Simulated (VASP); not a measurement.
**BaTiO₃: geometry relaxation (part 2 of 2)**

The same run, continued: BaTiO₃ (Amm2, 5 atoms in the cell); Kohn-Sham DFT of a periodic cell, PBEsol, VASP PAW PBE potentials, recommended, no spin polarisation (VASP 6.6.1); cutoff 520 eV, 8×8×8 k-mesh, Gaussian smearing of 0.02 eV. The structure derives from an entry of the Crystallography Open Database.

Geometry of the input (Å; fractional positions):
```
3.9688  0.0000  0.0000
0.0000  2.8277  2.8278
0.0000  -2.8277  2.8278
Ba 0.0000  0.0023  0.0023
Ti 0.5000  0.5141  0.5141
O  0.0000  0.4906  0.4906
O  0.5000  0.5010  0.9889
O  0.5000  0.9889  0.5010
```

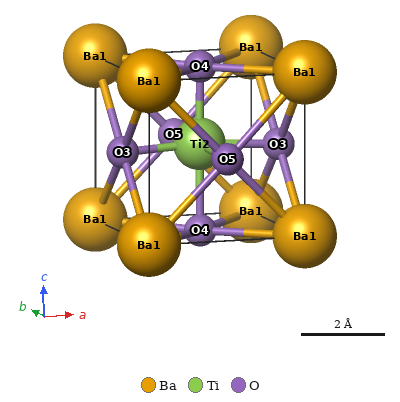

Figure 1. The geometry at step 1 of the log (ball-and-stick view of the cell of the calculation, seen slightly off an axis; atoms are numbered from 1 in the order of the input).

Parts of OUTCAR, continued:
```
 Following reciprocal coordinates:
            Coordinates               Weight
  0.000000  0.000000  0.000000      1.000000
  0.125000  0.000000  0.000000      2.000000
  0.250000  0.000000  0.000000      2.000000
  0.375000  0.000000  0.000000      2.000000
  0.500000  0.000000  0.000000      1.000000
  0.000000  0.125000 -0.000000      4.000000
  0.125000  0.125000 -0.000000      8.000000
  0.250000  0.125000 -0.000000      8.000000
  0.375000  0.125000 -0.000000      8.000000
  0.500000  0.125000 -0.000000      4.000000
  0.000000  0.250000 -0.000000      4.000000
  0.125000  0.250000 -0.000000      8.000000
  0.250000  0.250000 -0.000000      8.000000
  0.375000  0.250000 -0.000000      8.000000
  0.500000  0.250000 -0.000000      4.000000
  0.000000  0.375000 -0.000000      4.000000
  0.125000  0.375000 -0.000000      8.000000
  0.250000  0.375000 -0.000000      8.000000
  0.375000  0.375000 -0.000000      8.000000
  0.500000  0.375000 -0.000000      4.000000
  0.000000  0.500000 -0.000000      2.000000
  0.125000  0.500000 -0.000000      4.000000
  0.250000  0.500000 -0.000000      4.000000
  0.375000  0.500000 -0.000000      4.000000
 [... further k-points ...]
   k-points           NKPTS =    105   k-points in BZ     NKDIM =    105   number of bands    NBANDS=     24
   number of dos      NEDOS =    301   number of ions     NIONS =      5
   total plane-waves  NPLWV =  27000
   dimension x,y,z NGX =    30 NGY =   30 NGZ =   30
   dimension x,y,z NGXF=    60 NGYF=   60 NGZF=   60
   ions per type =               1   1   3
   NGX,Y,Z   is equivalent  to a cutoff of  12.57, 12.47, 12.47 a.u.
   NGXF,Y,Z  is equivalent  to a cutoff of  25.13, 24.94, 24.94 a.u.
 SYSTEM =  BaTiO3
   PREC   = accura    normal or accurate (medium, high low for compatibility)
   ISTART =      0    job   : 0-new  1-cont  2-samecut
   ICHARG =      2    charge: 1-file 2-atom 10-const
   ISPIN  =      1    spin polarized calculation?
   LNONCOLLINEAR =      F non collinear calculations
   LSORBIT =      F    spin-orbit coupling
   LASPH  =      T    aspherical Exc in radial PAW
   ENCUT  =  520.0 eV  38.22 Ry    6.18 a.u.   7.38  7.44  7.44*2*pi/ulx,y,z
   NELM   =     80;   NELMIN=  2; NELMDL= -5     # of ELM steps
   EDIFF  = 0.1E-06   stopping-criterion for ELM
   LREAL  =      F    real-space projection
   EDIFFG = -.1E+00   stopping-criterion for IOM
   NSW    =     80    number of steps for IOM
   IBRION =      2    ionic relax: 0-MD 1-quasi-New 2-CG
   NFREE  =      1    steps in history (QN), initial steepest desc. (CG)
   ISIF   =      3    stress and relaxation
   ISYM   =      2    0-nonsym 1-usesym 2-fastsym
   POTIM  = 0.5000    time-step for ionic-motion
   TEBEG  =    0.0;   TEEND  =   0.0 temperature during run
   PSTRESS=    0.0 pullay stress
   NELECT =      40.0000    total number of electrons
   NUPDOWN=      -1.0000    fix difference up-down
   EMIN   =  10.00;   EMAX   =-10.00  energy-range for DOS
   EFERMI =   0.00;   METHOD = LEGACY
   ISMEAR =     0;   SIGMA  =   0.02  broadening in eV -4-tet -1-fermi 0-gaus
   EFERMI_NEDOS =   21; number of points for ismear=-14 and -15
   IALGO  =     68    algorithm
   IMIX   =      4    mixing-type and parameters
     AMIX     =   0.40;   BMIX     =  1.00
     AMIX_MAG =   1.60;   BMIX_MAG =  1.00
  volume/ion in A,a.u.               =      12.69        85.66
  Fermi-wavevector in a.u.,A,eV,Ry     =   1.403581  2.652384 26.804034  1.970041
  Thomas-Fermi vector in A             =   2.526229
   LORBIT       =      0    0 simple, 1 ext, 2 COOP (PROOUT), +10 PAW based schemes
   GGA     = PS    functional components
   LHFCALC =     F    Hartree Fock is set to
   AEXX    =    0.0000 exact exchange contribution
   IVDW    =     0    specifies the selected vdW correction
   LEPSILON=     F    determine dielectric tensor
   LRPA    =     F    only Hartree local field effects (RPA)
 conjugate gradient relaxation of ions
 non-spin polarized calculation
 RMM-DIIS sequential band-by-band and
 Gauss-broadening in eV      SIGMA  =   0.02
  energy-cutoff  :      520.00
  volume of cell :       63.47
 maximum number of plane-waves:      1743
 NGX is ok and might be reduce to    30
   NGX = 15   NGY = 15   NGZ = 15

--------------------------------------- Ionic step        1  -------------------------------------------

 number of electron      39.9999991 magnetization

 Free energy of the ion-electron system (eV)
  ---------------------------------------------------
  ext. energy  EPLUGINS =         0.00000000
  ---------------------------------------------------
  free energy    TOTEN  =       -41.99475532 eV

  energy without entropy =      -41.99475532  energy(sigma->0) =      -41.99475532

------------------------ aborting loop EDIFF was not reached (unconverged)  ----------------------------

  FORCE on cell =-STRESS in cart. coord.  units (eV):
  Direction    XX          YY          ZZ          XY          YZ          ZX
  --------------------------------------------------------------------------------------
  -------------------------------------------------------------------------------------
  Total        0.1766272      0.2277540      0.3211162      0.0000000      0.0000000      0.0000000
  in kB        4.4585790      5.7491686      8.1058993      0.0000000      0.0000000      0.0000000
  external PRESSURE =       6.1045490 kB  Pullay stress =       0.0000000 kB

 VOLUME and BASIS-vectors are now :
 -----------------------------------------------------------------------------
  energy-cutoff  :      520.00
  volume of cell :       63.47
      direct lattice vectors                 reciprocal lattice vectors
     3.968794611  0.000000000  0.000000000     0.251965672  0.000000000  0.000000000
     0.000000000  2.827738251  2.827768101     0.000000000  0.176819760  0.176817894
     0.000000000 -2.827738251  2.827768101     0.000000000 -0.176819760  0.176817894

 POSITION                                       TOTAL-FORCE (eV/Angst)
 -----------------------------------------------------------------------------------
      0.00000      0.00000      0.01282         0.000000      0.000000      0.079017
      1.98440      0.00000      2.90733         0.000000      0.000000      0.119414
      0.00000      0.00000      2.77458         0.000000      0.000000      0.079215
      1.98440     -1.37977      4.21324         0.000000     -0.059419     -0.138823
      1.98440      1.37977      4.21324         0.000000      0.059419     -0.138823
 -----------------------------------------------------------------------------------
    total drift:                                0.000000      0.000001      0.001308

  FREE ENERGIE OF THE ION-ELECTRON SYSTEM (eV)
  ---------------------------------------------------
  free  energy   TOTEN  =       -41.9947553228 eV

  energy  without entropy=      -41.9947553228  energy(sigma->0) =      -41.99475532

--------------------------------------- Ionic step        2  -------------------------------------------

 number of electron      39.9999990 magnetization

 Free energy of the ion-electron system (eV)
  ---------------------------------------------------
  ext. energy  EPLUGINS =         0.00000000
  ---------------------------------------------------
  free energy    TOTEN  =       -41.99850840 eV

  energy without entropy =      -41.99850840  energy(sigma->0) =      -41.99850840

 E-fermi :   3.9356     XC(G=0): -11.5267     alpha+bet :-14.5877

 val. band max:        3.7148787968   @ k =   0.5000   0.5000   0.5000
 cond. band min:       5.6297326385   @ k =   0.0000   0.0000   0.0000
 fundamental gap:      1.9148538417
 Fermi energy:         3.9356247660

 k-point     1 :       0.0000    0.0000    0.0000
  band No.  band energies     occupation
      1     -52.5068      2.00000
      2     -28.8619      2.00000
      3     -28.8618      2.00000
      4     -28.8345      2.00000
      5     -21.0569      2.00000
      6     -13.1045      2.00000
      7     -12.4324      2.00000
      8     -12.3995      2.00000
      9      -6.2449      2.00000
     10      -6.2435      2.00000
     11      -6.2253      2.00000
     12       1.3944      2.00000
     13       1.4118      2.00000
     14       1.4158      2.00000
     15       2.4450      2.00000
     16       2.4802      2.00000
     17       2.5849      2.00000
     18       3.3403      2.00000
     19       3.3978      2.00000
     20       3.4458      2.00000
     21       5.6297      0.00000
     22       5.7675      0.00000
     23       5.7994      0.00000
     24       7.9868      0.00000

 k-point     2 :       0.1250    0.0000    0.0000
  band No.  band energies     occupation
      1     -52.5066      2.00000
      2     -28.8615      2.00000
      3     -28.8615      2.00000
      4     -28.8432      2.00000
      5     -21.0384      2.00000
      6     -13.1145      2.00000
      7     -12.4263      2.00000
      8     -12.3865      2.00000
      9      -6.2201      2.00000
     10      -6.2177      2.00000
     11      -6.1629      2.00000
     12       1.1439      2.00000
     13       1.3500      2.00000
     14       1.3714      2.00000
     15       2.2676      2.00000
     16       2.2805      2.00000
     17       2.4621      2.00000
     18       2.9682      2.00000
     19       3.3291      2.00000
     20       3.4058      2.00000
     21       5.7600      0.00000
     22       5.9403      0.00000
     23       5.9780      0.00000
     24       7.9278      0.00000

 k-point     3 :       0.2500    0.0000    0.0000
  band No.  band energies     occupation
      1     -52.5062      2.00000
      2     -28.8641      2.00000
      3     -28.8607      2.00000
      4     -28.8605      2.00000
      5     -20.9929      2.00000
      6     -13.1869      2.00000
      7     -12.4118      2.00000
      8     -12.2970      2.00000
      9      -6.1553      2.00000
     10      -6.1538      2.00000
     11      -6.0174      2.00000
     12       0.5232      2.00000
     13       1.1966      2.00000
     14       1.2176      2.00000
     15       1.9396      2.00000
     16       1.9528      2.00000
     17       2.1809      2.00000
     18       2.4505      2.00000
     19       3.1033      2.00000
     20       3.1149      2.00000
     21       5.8194      0.00000
     22       6.5110      0.00000
     23       6.5864      0.00000
     24       7.9461      0.00000

 k-point     4 :       0.3750    0.0000    0.0000
  band No.  band energies     occupation
      1     -52.5057      2.00000
      2     -28.8846      2.00000
      3     -28.8599      2.00000
      4     -28.8598      2.00000
      5     -20.9464      2.00000
      6     -13.3011      2.00000
      7     -12.3973      2.00000
      8     -12.1508      2.00000
      9      -6.0872      2.00000
     10      -6.0870      2.00000
     11      -5.8745      2.00000
     12      -0.0636      2.00000
     13       0.9813      2.00000
     14       0.9998      2.00000
     15       1.6851      2.00000
     16       1.6884      2.00000
     17       1.9776      2.00000
     18       2.0933      2.00000
     19       2.8692      2.00000
     20       2.9145      2.00000
     21       5.8798      0.00000
     22       7.0746      0.00000
     23       7.1662      0.00000
     24       7.9095      0.00000

 k-point     5 :       0.5000    0.0000    0.0000
  band No.  band energies     occupation
      1     -52.5056      2.00000
      2     -28.8931      2.00000
      3     -28.8595      2.00000
      4     -28.8595      2.00000
      5     -20.9269      2.00000
      6     -13.3548      2.00000
      7     -12.3911      2.00000
      8     -12.0795      2.00000
      9      -6.0588      2.00000
     10      -6.0577      2.00000
     11      -5.8159      2.00000
     12      -0.2989      2.00000
     13       0.8807      2.00000
     14       0.8993      2.00000
     15       1.5503      2.00000
     16       1.5920      2.00000
     17       1.9189      2.00000
     18       2.0080      2.00000
     19       2.7789      2.00000
     20       2.8429      2.00000
     21       5.9057      0.00000
     22       7.3096      0.00000
     23       7.4047      0.00000
     24       7.9244      0.00000

 [... the levels of 18 k-points are left out ...]

 k-point    24 :       0.3750    0.5000   -0.0000
  band No.  band energies     occupation
      1     -52.5047      2.00000
      2     -28.9121      2.00000
      3     -28.8812      2.00000
      4     -28.8578      2.00000
      5     -20.8629      2.00000
      6     -12.8599      2.00000
      7     -12.3463      2.00000
      8     -12.3115      2.00000
      9      -6.2736      2.00000
     10      -6.2059      2.00000
     11      -5.8832      2.00000
     12      -0.5021      2.00000
     13      -0.2849      2.00000
     14       0.0609      2.00000
     15       0.9500      2.00000
     16       1.0151      2.00000
     17       2.0855      2.00000
     18       2.6544      2.00000
     19       2.7213      2.00000
     20       3.5272      2.00000
     21       7.1475      0.00000
     22       7.3700      0.00000
     23       7.6361      0.00000
     24       8.6251      0.00000

 [... further k-points ...]

------------------------ aborting loop because EDIFF is reached ----------------------------------------

  FORCE on cell =-STRESS in cart. coord.  units (eV):
  Direction    XX          YY          ZZ          XY          YZ          ZX
  --------------------------------------------------------------------------------------
  -------------------------------------------------------------------------------------
  Total       -0.2273821     -0.1772641     -0.1205408      0.0000000      0.0000000      0.0000000
  in kB       -5.6997910     -4.4434829     -3.0215985      0.0000000      0.0000000      0.0000000
  external PRESSURE =      -4.3882908 kB  Pullay stress =       0.0000000 kB

 VOLUME and BASIS-vectors are now :
 -----------------------------------------------------------------------------
  energy-cutoff  :      520.00
  volume of cell :       63.92
      direct lattice vectors                 reciprocal lattice vectors
     3.975558202  0.000000000  0.000000000     0.251537004  0.000000000  0.000000000
     0.000000000  2.833952183  2.836529374     0.000000000  0.176432052  0.176271751
     0.000000000 -2.833952183  2.836529374     0.000000000 -0.176432052  0.176271751

 POSITION                                       TOTAL-FORCE (eV/Angst)
 -----------------------------------------------------------------------------------
      0.00000      0.00000      0.01668         0.000000      0.000000      0.067529
      1.98778      0.00000      2.92211         0.000000      0.000000      0.148746
      0.00000      0.00000      2.78701         0.000000      0.000000      0.056842
      1.98778     -1.38568      4.21957         0.000000     -0.008878     -0.136558
      1.98778      1.38568      4.21957         0.000000      0.008878     -0.136558
 -----------------------------------------------------------------------------------
    total drift:                                0.000000      0.000002      0.001240

  FREE ENERGIE OF THE ION-ELECTRON SYSTEM (eV)
  ---------------------------------------------------
  free  energy   TOTEN  =       -41.9985084012 eV

  energy  without entropy=      -41.9985084012  energy(sigma->0) =      -41.99850840

 reached required accuracy - stopping structural energy minimisation
```

CONTCAR:
```
BaTiO3
   1.00000000000000
     3.9755582015711011    0.0000000000000000    0.0000000000000000
     0.0000000000000000    2.8339521825884013    2.8365293741669189
     0.0000000000000000   -2.8339521825884013    2.8365293741669189
  Ba              Ti              O
     1     1     3
Direct
     0.0000000000000000    0.0029402913490877    0.0029402913490877
     0.5000000000000000    0.5150861468199727    0.5150861468199727
     0.0000000000000000    0.4912707322202751    0.4912707322202751
     0.5000000000000000    0.4993138349620523    0.9882689946486238
     0.5000000000000000    0.9882689946486238    0.4993138349620523

  0.00000000E+00  0.00000000E+00  0.00000000E+00
  0.00000000E+00  0.00000000E+00  0.00000000E+00
  0.00000000E+00  0.00000000E+00  0.00000000E+00
  0.00000000E+00  0.00000000E+00  0.00000000E+00
  0.00000000E+00  0.00000000E+00  0.00000000E+00
```

Trajectory as extended XYZ (Å, eV, eV/Å), 2 frames, from step=0 to step=1:
```
5
Lattice="3.9688 0.0000 0.0000 0.0000 2.8277 2.8278 0.0000 -2.8277 2.8278" Properties=species:S:1:pos:R:3:forces:R:3 step=0 energy=-41.99476
Ba    0.0000    0.0000    0.0128    0.0000   0.0000   0.0790
Ti    1.9844    0.0000    2.9073    0.0000   0.0000   0.1194
O     0.0000    0.0000    2.7746    0.0000   0.0000   0.0792
O     1.9844   -1.3798    4.2132    0.0000  -0.0594  -0.1388
O     1.9844    1.3798    4.2132    0.0000   0.0594  -0.1388
5
Lattice="3.9756 0.0000 0.0000 0.0000 2.8340 2.8365 0.0000 -2.8340 2.8365" Properties=species:S:1:pos:R:3:forces:R:3 step=1 energy=-41.99851
Ba    0.0000    0.0000    0.0167    0.0000   0.0000   0.0675
Ti    1.9878    0.0000    2.9221    0.0000   0.0000   0.1487
O     0.0000    0.0000    2.7870    0.0000   0.0000   0.0568
O     1.9878   -1.3857    4.2196    0.0000  -0.0089  -0.1366
O     1.9878    1.3857    4.2196    0.0000   0.0089  -0.1366
```

Timing: the PBEsol cell relaxation behind this (5 atoms in its input) took 2.6 min of wall time on 4 MPI ranks of AMD EPYC 9R45 (Zen 5). Command: `mpirun -np 4 vasp_std > vasp.out`. The host was shared, so the time is rough.
